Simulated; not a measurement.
Au

Input

```
crystal:
  lattice:
    - [5.468426982, -6.4367e-06, -0.0100651954]
    - [-2.7342227816, 7.8930046078, -0.005062544]
    - [-1.3699367664, -1.9752168816, 1.5894219406]
  atoms:
    - { symbol: Au, position: [0.0, 0.0, 0.0] }
    - { symbol: Au, position: [0.5, 0.0, 0.0] }
    - { symbol: Au, position: [0.25, 0.5, 0.0] }
    - { symbol: Au, position: [0.75, 0.5, 0.0] }
basis:
  ecutwfc: 420
kpoints:
  mp_grid: { grid: [7, 5, 22] }
hamiltonian:
  xc: pbe
  dispersion: d3bj
scf:
  occupations: { method: gaussian, width: 0.1 }
output:
  forces: true
  stress: true
  eigenvalues: true
  write_density: true
  write_potential: true
  elf: true
  volumetric_format: npy
```

Launched as:

```sh
dft run input.yaml --threads 8 --pin off --max-ram 20480MiB --backend cpu --events-out ev --progress --plain --runs-dir out
```

Space group C2/m (the run itself found P-1); changed on purpose from its base cell (band edges of the strained film's bulk); computed pressure about 4 GPa in this cell.

Computed with DFT PBE+D3(BJ), scalar-relativistic, plane waves, PAW.

### What will maps of the valence pseudo-density and electron localisation function show?

Au–Au (2.73 Å): ρ at the midpoint is about 0.36 e/Å³; the ELF is about 0.25 at the midpoint (no shared electron pair shows on this line).
Au–Au (2.88 Å): the density is about 0.28 e/Å³ at the midpoint; the ELF is about 0.20 at the midpoint; no localised pair shows between them.

### Does the calculation make it a metal, or give it a gap?

It is metallic or semimetallic at this level of theory: no gap opens.

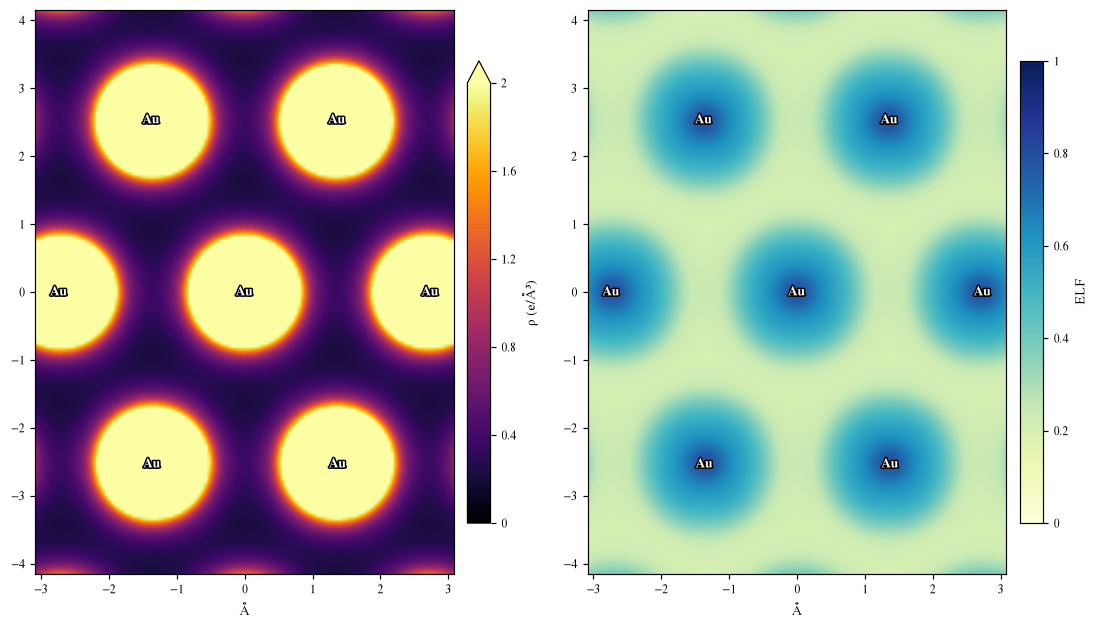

Computed valence pseudo-density and electron localisation function on the (010) plane of the calculation cell, in this order. 

The PBE+D3(BJ) single point behind this (4 atoms in its input) took 16 s on 8 threads of Intel Xeon at 2.7 GHz, with a peak memory of 1.1 GiB. The host was shared, so the time is rough. The program was a development build.
